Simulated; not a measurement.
System: SnSe₂, space group P-3m1 (No. 164).

Starting cell:
```xyz
3
Lattice="3.8110 0.0000 0.0000 -1.9055 3.3004 0.0000 0.0000 0.0000 6.1370" Properties=species:S:1:pos:R:3 pbc="T T T"
Sn    0.0000    0.0000    0.0000
Se    0.0000    2.2003    1.5342
Se    1.9055    1.1001    4.6027
```

How it was computed, with an electronic-structure code: deformation of a crystal at fixed volume, lengths along the axis scaled against those across it, fractional coordinates fixed, by plane-wave density functional theory with PAW datasets, free energies less that of the undisturbed cell; scalar-relativistic. Level: PBE, no spin polarisation.

wave cutoff 420 eV; k mesh 12×12×6; occupations Gaussian; smearing width 0.05 eV; k shift (0, 0, 0) (mesh steps); start as given; path axial; axis direction (0, 0, 1) (Cartesian unit vector).

Describe the result: the energy change against relative axial ratio. The relative axial ratio takes the values 0.80, 0.85, 0.92, 0.96, 1.00, 1.05, 1.10, 1.20, 1.30.

The energy change is 119 meV/atom at relative axial ratio 0.80 and 243 meV/atom at 1.30; the lowest computed point is at relative axial ratio 1.00 (0 meV/atom), in a single well.

| axial ratio relative to the start | energy change (meV/atom) |
| --- | --- |
| 0.80 | 119 |
| 0.85 | 78 |
| 0.92 | 29 |
| 0.96 | 10 |
| 1.00 | 0 |
| 1.05 | 1 |
| 1.10 | 18 |
| 1.20 | 102 |
| 1.30 | 243 |

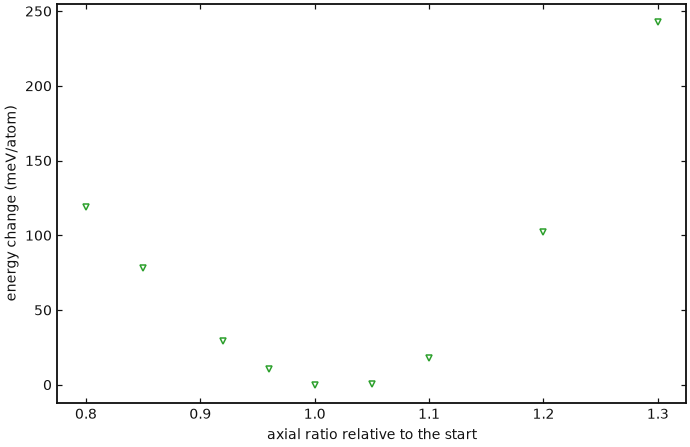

Note: gap closes along the scan on a mesh chosen for the insulator; reference crystal is not relaxed; the atomic fractions, and in a volume scan the shape, are frozen while scaling, which makes layered, chain and framework solids too stiff.

Cost: 9 of the runs behind this (PBE single point; inputs of 3 atoms) took 4.6 to 6.5 s of wall time each (median 5 s), on one thread of Intel Xeon 6975P-C (Granite Rapids). Launch command: `dft run input.yaml --threads 1 --pin off --max-ram 2560MiB --backend cpu --events-out ev --progress --plain --runs-dir out`. The hosts were shared, and the program was a development build.
